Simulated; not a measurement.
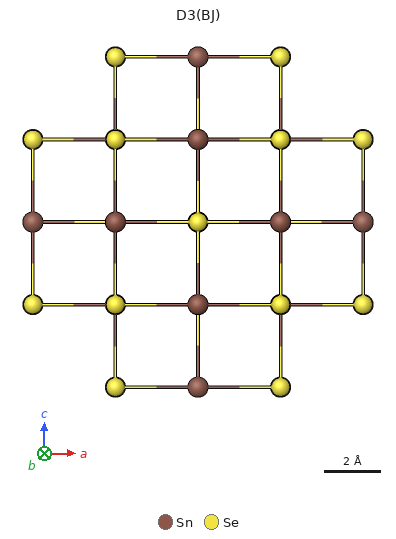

A crystal of SnSe (set up in Fm-3m), relaxed (cell and atoms) with several dispersion corrections. The picture shows the result with D3(BJ). A ball-and-stick model of the conventional cell (4 times the calculation's cell), seen along the b axis. Lengths and directions refer to the drawn axes.

Computed with an electronic-structure code: PBE, built-in PAW. Settings: plane-wave cutoff 420 eV; k-point mesh 8 × 8 × 8; occupations fermi-dirac; smearing width 0.05 eV; no spin polarisation; cell and atoms relaxed; force threshold 0.01 eV/Å.

```csv
dispersion correction,volume (Å³/atom),a (Å)
D3(BJ),26.643,5.973
none,?,?
D4,26.617,5.971
D3(BJ)-ATM,26.739,5.981
```

Q: Estimate the missing row from the others, and compare with the calculation.

A: With none the volume is the largest of the series, above D3(BJ)-ATM (26.739). The calculation gives 27.780 Å³/atom (a = 6.057 Å). In order of volume: D4 < D3(BJ) < D3(BJ)-ATM < none; the spread is 4.4 %.

Whether another phase lies lower wasn't checked.

Run times: 4 timed runs behind this (inputs of 2 atoms) took 5.8 to 7.2 s of wall time each, on 2 threads of Intel Xeon Platinum 8259CL (Skylake/Cascade Lake). The hosts were shared with other jobs. The program was a development build.
